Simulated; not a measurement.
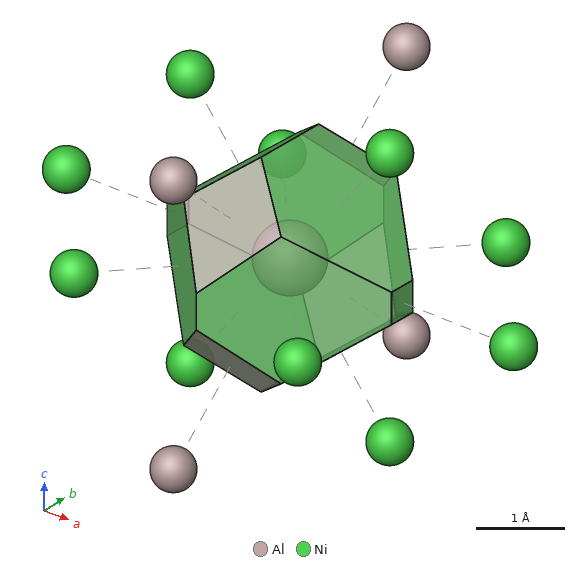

Voronoi–Dirichlet polyhedron, computed geometrically; every face belongs to one neighbour and no atomic radii are used. Central atom: Al1 (2b) in Al₃Ni₅; faces take the colour of the neighbour behind them. Origin: coordinates from a relaxation with the program, DFT PBE, scalar-relativistic, plane waves, PAW.

Al3Ni5, space group Cmmm (No. 65), a = 6.671 Å, b = 7.474 Å, c = 3.765 Å, α = 90.00°, β = 90.00°, γ = 90.00°

```
site  Wyckoff       x       y       z
 Al1       2b  0.5000  0.0000  0.0000
 Al2       4j  0.5000  0.7201  0.5000
 Ni1       2a  0.0000  0.0000  0.0000
 Ni2       4e  0.2500  0.2500  0.0000
 Ni3       4h  0.2770  0.0000  0.5000
```

**What is the volume of this Voronoi cell?**

11.6 Å³, against a mean of 11.7 Å³ per atom in this structure.

**Tabulate the neighbours by distance and solid angle.**

```csv
neighbour,faces,distance (Å),solid angle (% of sphere)
Ni,4,2.40,43.6
Ni,4,2.50,38.1
Al,4,2.81,17.5
Ni,2,3.34,0.9
```

Run time: the PBE cell relaxation behind this (8 atoms in its input) took 58 s of wall time on 4 threads (processor not recorded). Command: `dft run input.yaml --threads 4 --pin off --max-ram 8192MiB --backend cpu --events-out ev --progress --plain --runs-dir out`. The program was a development build.
